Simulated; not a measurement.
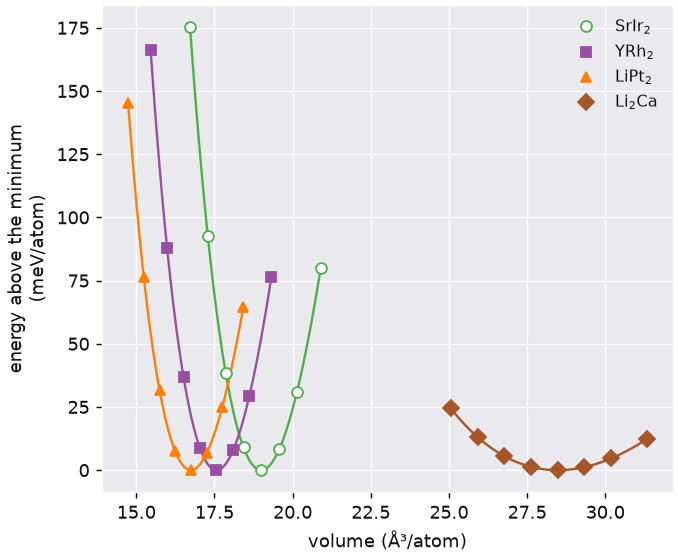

The figure shows the energy above the minimum against volume, with one curve for each compound, for Li₂Ca, LiPt₂, SrIr₂ and YRh₂ (all in space group Fd-3m (No. 227)).

Computed with an electronic-structure code: third-order Birch-Murnaghan fit to density functional energies at scaled volumes of the given relaxed cell, shape and atoms relaxed at each volume (as far as symmetry leaves them free); energies count from the fitted minimum; plane waves with PAW datasets, Γ-centred k mesh. Level: r2SCAN, no spin polarisation.

- wave cutoff: 500 eV
- k mesh: 8×8×8
- occupations: Gaussian
- smearing width: 0.1 eV

Question: Order the curves by fitted equilibrium volume, smallest first.

Answer: LiPt₂ 16.74, YRh₂ 17.56, SrIr₂ 19.00, Li₂Ca 28.48 Å³/atom.

Question: Order the curves by fitted bulk modulus, smallest first.

Answer: Li₂Ca 16, LiPt₂ 149, SrIr₂ 161, YRh₂ 166 GPa.

Run times: 32 of the runs behind this (inputs of 6 atoms) took 11 to 68 s of wall time each (median 17 s), on 1 to 2 threads of various Arm Neoverse and Intel Xeon processors. The hosts were shared, so the times are rough. The program was a development build.
